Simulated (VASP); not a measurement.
**SnO₂: 7 runs along one coordinate**

System: SnO₂ (P4₂/mnm, 6 atoms in the cell).
Method: Kohn-Sham DFT of a periodic cell, PBEsol, VASP PAW PBE potentials, recommended, no spin polarisation (VASP 6.6.1).

The 7 runs differ only in the geometry, by an even scaling of the cell at fixed fractional positions. The structure derives from an entry of the Crystallography Open Database.

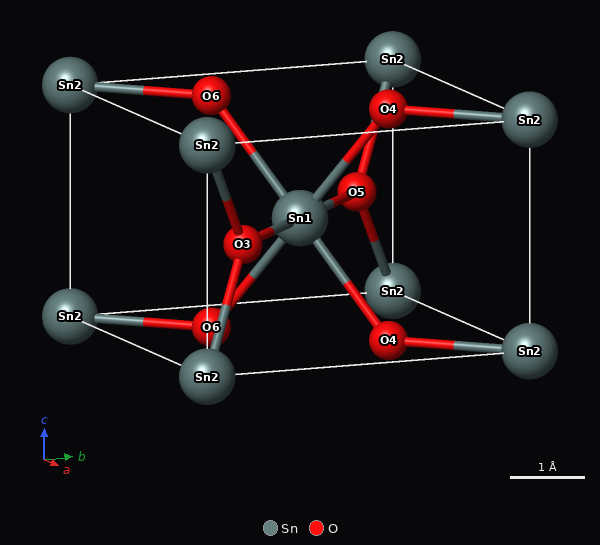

Figure 1. The structure of run 4 (ball-and-stick view of the cell of the calculation, seen slightly off an axis; atoms are numbered from 1 in the order of the input).

### INCAR of run 4
```
PREC = Accurate
ENCUT = 520
EDIFF = 1E-7
ISMEAR = -1
SIGMA = 0.05
LREAL = F
LASPH = T
NELM = 100
ALGO = Normal
ISIF = 2
LWAVE = F
LCHARG = F
GGA = PS
NBANDS = 35
KPAR = 2
```

### KPOINTS of run 4
```
Automatic mesh
0
Gamma
  6 6 8
```

### POSCAR of run 4
```
SnO2
1.0
    4.7380000000      0.0000000000      0.0000000000
    0.0000000000      4.7380000000      0.0000000000
    0.0000000000      0.0000000000      3.1865000000
Sn O
2 4
Direct
    0.5000000000      0.5000000000      0.5000000000
    0.0000000000      0.0000000000      0.0000000000
    0.8071000000      0.1929000000      0.5000000000
    0.6929000000      0.6929000000      0.0000000000
    0.1929000000      0.8071000000      0.5000000000
    0.3071000000      0.3071000000      0.0000000000
```

Command:
```bash
cat potpaw_PBE.64/Sn_d/POTCAR potpaw_PBE.64/O/POTCAR > POTCAR
mpirun -np 2 vasp_std > vasp.out
```

Run 2 differs from it as follows:
```diff
-    4.7380000000      0.0000000000      0.0000000000
-    0.0000000000      4.7380000000      0.0000000000
-    0.0000000000      0.0000000000      3.1865000000
+    4.6739651233      0.0000000000      0.0000000000
+    0.0000000000      4.6739651233      0.0000000000
+    0.0000000000      0.0000000000      3.1434339099
```

### Results, with one run withheld

| run | volume per atom (Å³) | free energy per atom, from the lowest run given (meV) | pressure (GPa) | gap on the mesh (eV) |
| --- | --- | --- | --- | --- |
| 1 | 11.207 | 64.25 | 21.44 | 1.92 |
| 2 | 11.445 | ? | ? | ? |
| 3 | 11.684 | 17.07 | 10.15 | 1.41 |
| 4 | 11.922 | 5.18 | 5.40 | 1.18 |
| 5 | 12.161 | 0.00 | 1.15 | 0.95 |
| 6 | 12.399 | 0.83 | −2.65 | 0.73 |
| 7 | 12.637 | 6.97 | −6.03 | 0.53 |

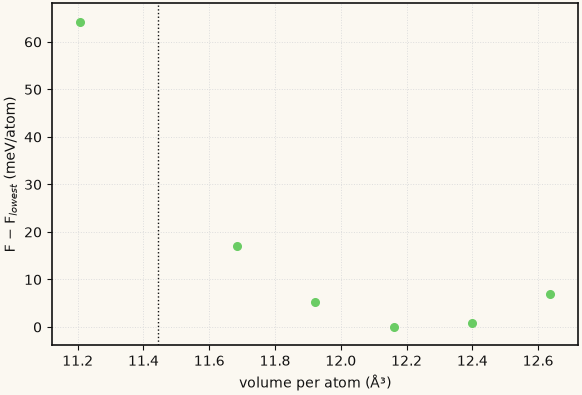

Figure 2. Free energy per atom of the runs given; the dotted line marks run 2.

Estimate the energy of run 2 from the others.

A cubic polynomial in V^(−2/3) (the Birch–Murnaghan form), fitted to the 6 runs given, misses them by at most 0.01 meV per atom. With x = V^(−2/3) − 0.19093 Å⁻², it reads F = 3.1631 + 2619.4 x + 4.8977e+05 x² + 9.5547e+05 x³ (meV per atom). At run 2 it gives 36.50 meV per atom, and the run itself gives 36.47. The slope of the fit gives a pressure −dF/dV of 15.76 GPa there, and the run prints 15.47 GPa. The two needn't agree exactly: the fit is approximate, and the printed stress carries an error of its own. The fit has its minimum at 12.245 Å³ per atom, where V d²F/dV² gives 199 GPa. Cell shape and fractional positions are held, so this is the stiffness under even scaling; the relaxed bulk modulus wasn't computed. The gap on the mesh goes, without turning, from 1.92 eV in run 1 to 0.53 eV in run 7; run 2 has 1.66 eV. These are gaps of this functional on this mesh, which can miss the band edges; they aren't the measured gap.

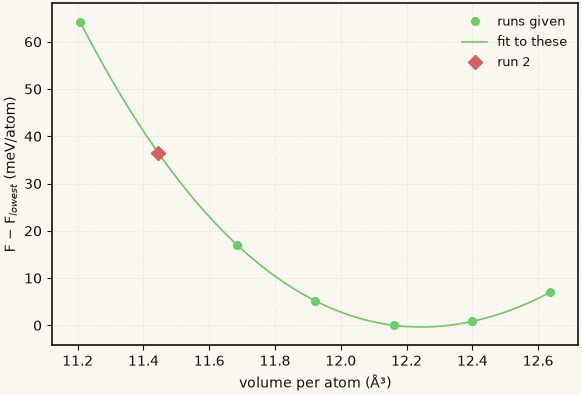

Figure 3. The fit and the withheld run.

### OSZICAR and lines of OUTCAR (run 2)
```
N       E                     dE             d eps       ncg     rms          rms(c)
DAV:   1     0.633332793780E+03    0.63333E+03   -0.25594E+04  3893   0.237E+03
DAV:   2     0.555231752128E+02   -0.57781E+03   -0.54485E+03  3724   0.610E+02
DAV:   3    -0.400304045727E+02   -0.95554E+02   -0.93898E+02  3775   0.208E+02
DAV:   4    -0.449615497273E+02   -0.49311E+01   -0.48938E+01  4484   0.507E+01
DAV:   5    -0.450855924271E+02   -0.12404E+00   -0.12388E+00  4414   0.849E+00    0.156E+01
DAV:   6    -0.394333573901E+02    0.56522E+01   -0.15153E+01  5570   0.613E+01    0.643E+00
DAV:   7    -0.395015078836E+02   -0.68150E-01   -0.18495E+00  4083   0.762E+00    0.325E+00
DAV:   8    -0.394575673680E+02    0.43941E-01   -0.16110E-01  5089   0.435E+00    0.712E-01
DAV:   9    -0.394479403473E+02    0.96270E-02   -0.31883E-02  5729   0.326E+00    0.133E-01
DAV:  10    -0.394483092950E+02   -0.36895E-03   -0.33541E-03  4100   0.422E-01    0.635E-02
DAV:  11    -0.394483705162E+02   -0.61221E-04   -0.19838E-04  5089   0.101E-01    0.149E-02
DAV:  12    -0.394483706468E+02   -0.13056E-06   -0.13775E-05  4347   0.273E-02    0.772E-03
DAV:  13    -0.394483696999E+02    0.94686E-06   -0.42177E-06  4953   0.427E-02    0.203E-03
DAV:  14    -0.394483696054E+02    0.94486E-07   -0.54720E-07  4525   0.751E-03
   1 F= -.39448370E+02 E0= -.39448370E+02  d E =-.900670E-09
[... from OUTCAR:]
  free energy    TOTEN  =       -39.44836961 eV
  energy without entropy =      -39.44836960  energy(sigma->0) =      -39.44836960
 E-fermi :   7.3452     XC(G=0): -11.7555     alpha+bet :-14.8881
  free  energy   TOTEN  =       -39.4483696054 eV
  energy  without entropy=      -39.4483696045  energy(sigma->0) =      -39.44836960
```

Wall times with 6 atoms in the input: PBEsol single point, 19 s; PBEsol equation of state (6 runs), 19 to 20 s each. They ran on 2 MPI ranks of Intel Xeon 6975P-C (Granite Rapids). This isn't a like-for-like benchmark. The hosts were shared with other jobs, which can slow a run.
